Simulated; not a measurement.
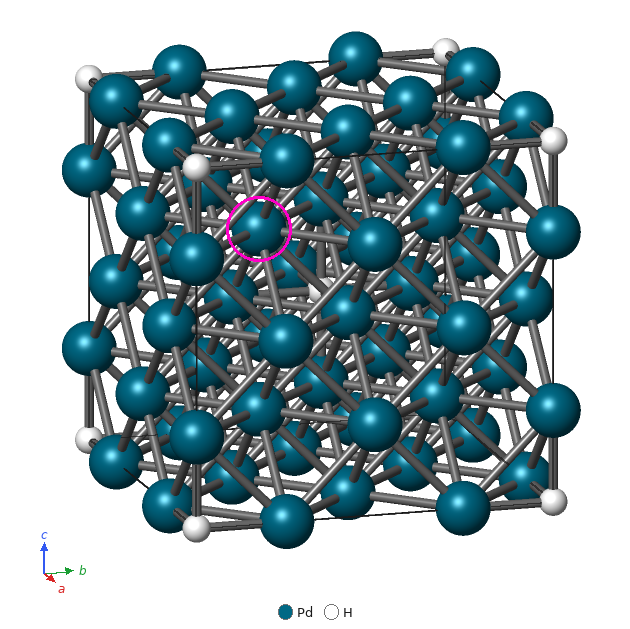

Ball-and-stick representation of a periodic structure, projected slightly off an axis. The drawn cell (a repeat of the simulation cell) is drawn as a box.

Size of the cell: a = 7.88 Å, b = 7.88 Å, c = 7.88 Å, α = 90.00°, β = 90.00°, γ = 90.00°.

Counted as bonded: H–Pd up to 2.31 Å, Pd–Pd up to 3.19 Å (cut-off distances).

The composition is HPd₁₆.

Question: Give the coordination environment of H.

Answer: Each H has six Pd in an octahedral arrangement at about 2.0 Å.

Question: Look at the ringed atom: what is it and what does it bond to?

Answer: It is a palladium atom, bonded to twelve Pd in a cuboctahedral arrangement at about 2.8 Å.

Question: Is the bonded network molecular, chain-like, layered or three-dimensional?

Answer: The bonds build a three-dimensional framework.

Source of the structure: a structure listed in the Materials Project, repeated into a supercell with a point defect put in. Later steps of the study changed the cell or its atoms. It went into a calculation with the program.

Time and hardware: the PBE path search behind this (17 atoms in its input) took 16 min (wall time) on 8 threads of Intel Xeon at 2.7 GHz, with a peak memory of 4.8 GiB. The host was shared, and the program was a development build.
